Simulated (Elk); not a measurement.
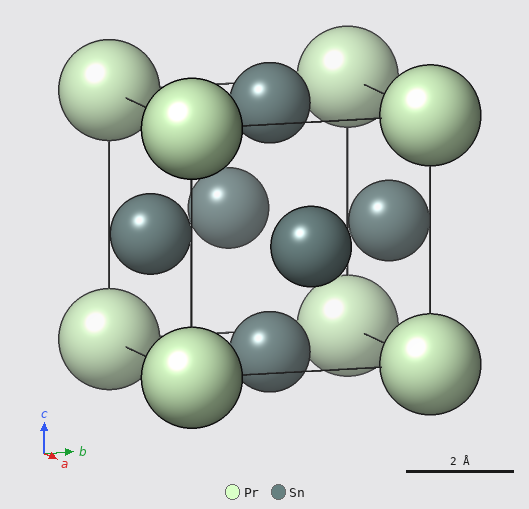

Figure: spheres-only view slightly off an axis. The wireframe shows the conventional unit cell.

What structure is drawn here?

The stoichiometry is PrSn₃. The lattice is primitive cubic and the space group Pm-3m (No. 221). It belongs to the family called Cu₃Au (L1₂) type. The cell comprises 1 formula unit: 1 Pr, 3 Sn.

The structure was taken from a structure as deposited in the Crystallography Open Database. Earlier steps of the study may have refined or changed the cell and positions. It was set up as input for a calculation with Elk.

Run time: the Elk run behind this (4 atoms in its input) was stopped at its time limit after 28 min of wall time on one thread (processor not recorded).
